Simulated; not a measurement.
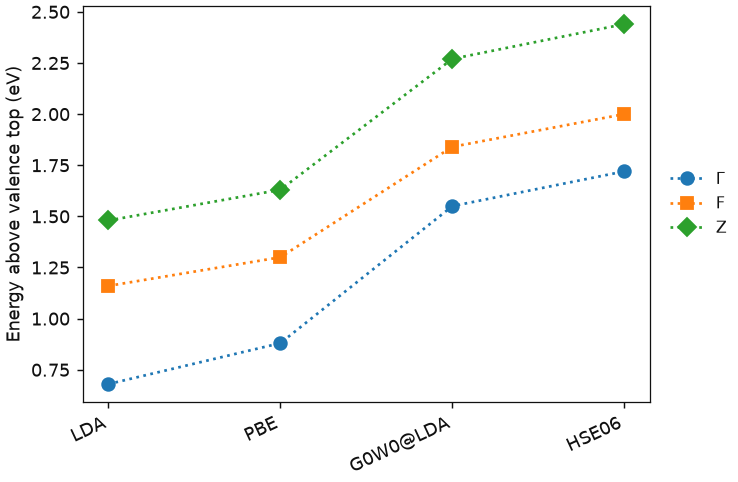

Lowest conduction level at each named k point, counted from the valence-band top at Γ, by several methods on one cell of AlGaAs₂, space group R3m (No. 160), 4 atoms in the primitive cell, relaxed with r2SCAN; a = 4.013 Å, c = 19.639 Å (hexagonal axes). All runs are without spin-orbit coupling and carry no moments. In reduced coordinates of the cell that was run, F is (0.5, 0.5, 0) and Z is (0.5, 0.5, 0.5).

| method | program | Γ (eV) | F (eV) | Z (eV) |
| --- | --- | --- | --- | --- |
| LDA | unnamed code | 0.68 | 1.16 | 1.48 |
| PBE | unnamed code | 0.88 | 1.30 | 1.63 |
| G0W0@LDA | unnamed code | 1.55 | 1.84 | 2.27 |
| HSE06 | unnamed code | 1.72 | 2.00 | 2.44 |

### Estimate the G0W0@HSE06 values. It was run as: HSE06, built-in PAW set, 4×4×4 k mesh, 420 eV cutoff, fixed occupations, G0W0 with empty bands 343, screening cutoff 140 eV and frequency treatment contour deformation.

It starts from HSE06, whose row gives 1.72 eV at Γ. G0W0@HSE06 gives 2.08 eV at Γ, 2.21 eV at F and 2.76 eV at Z, which is +0.36 eV from HSE06 at Γ.

### How do the methods rank at Γ?

From low to high: LDA 0.68, PBE 0.88, G0W0@LDA 1.55, HSE06 1.72, G0W0@HSE06 2.08 eV.

### Do the methods agree on which of these conduction levels is lowest?

Yes: all put it at Γ.

Settings. LDA: built-in PAW set, 8×8×8 k mesh, 420 eV cutoff, fixed occupations. PBE: built-in PAW set, 8×8×8 k mesh, 420 eV cutoff, Fermi-Dirac smearing of 0.02 eV. G0W0@LDA: LDA, built-in PAW set, 4×4×4 k mesh, 420 eV cutoff, fixed occupations, G0W0 with empty bands 343, screening cutoff 140 eV and frequency treatment contour deformation. HSE06: built-in PAW set, 6×6×6 k mesh, 420 eV cutoff, fixed occupations.

These are five of the 8 methods that were run on this cell. Spin-orbit coupling is left out, which matters for As. The cell comes from a database of computed structures, and whether it is the stable form of this composition wasn't checked. LDA, G0W0@LDA, HSE06 and G0W0@HSE06: the PAW data sets were made with another functional. LDA, GGA and most meta-GGA functionals understate gaps. G0W0@LDA and G0W0@HSE06: the filled d shell of Ga makes GW gaps converge slowly, so they lie under their value at the basis limit. G0W0@LDA: the k mesh is coarse, so the values aren't converged. G0W0@LDA: the GW screening of so narrow a gap isn't settled on this k mesh. HSE06: the k mesh is thin for exact exchange. G0W0@HSE06: the k mesh is coarse, so the values aren't converged, least of all with exact exchange. The GW values are at finite bands, cutoffs and mesh, short of the basis limit.

Timing: 5 timed runs behind this (inputs of 4 atoms) took 9.2 s to 15 min of wall time each (median 2.9 min), on 2 to 4 threads of Arm Neoverse V1 or Arm Neoverse V2. Among them: LDA single point, 9.2 s on 2 threads; PBE band structure, 10 s on 2 threads; HSE06 single point, 2.9 min on 4 threads. Launch command of the longest: `dft run input.yaml --threads 2 --pin off --max-ram 3686MiB --backend cpu --events-out ev --progress --plain --runs-dir out`. Each time covers all that its run computed. The hosts were shared with other jobs. The program was a development build.
